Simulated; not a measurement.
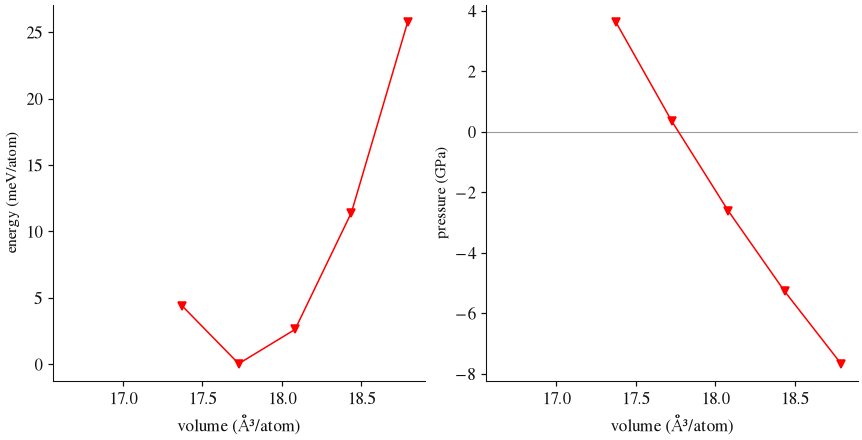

The figure shows the energy and pressure against volume for MoS₂, space group R3m (No. 160).

Cell as given: a = 6.415 Å, b = 6.415 Å, c = 6.415 Å, α = 28.52°, β = 28.52°, γ = 28.52°; 3 atoms.

How it was computed, with an electronic-structure code: plane-wave DFT, no spin polarisation; energies at scaled volumes of the given cell, shape and fractions fixed, counted from the fit's minimum, third-order Birch-Murnaghan fit. Level: PBEsol.

k mesh 10×10×10; occupations Fermi–Dirac; smearing width 0.05 eV; potentials built-in PAW; wave cutoff 420 eV; density cutoff 1680 eV.

The points at volume 16.66 Å³/atom and 17.02 Å³/atom are left out of the plot. What values does the calculation give there?

```json
{"volume (Å³/atom)": "16.66", "energy (meV/atom)": "37.07", "pressure (GPa)": "11.41"}
{"volume (Å³/atom)": "17.02", "energy (meV/atom)": "16.43", "pressure (GPa)": "7.32"}
```

Caveats: the atomic fractions, and in a volume scan the shape, are frozen while scaling, which makes layered, chain and framework solids too stiff.

Timing: a run of the PBEsol equation of state behind this (3 atoms in its input) needed 62 s of wall time on one thread of Intel Xeon at 2.3 GHz. The host was shared with other jobs. The program was a development build.
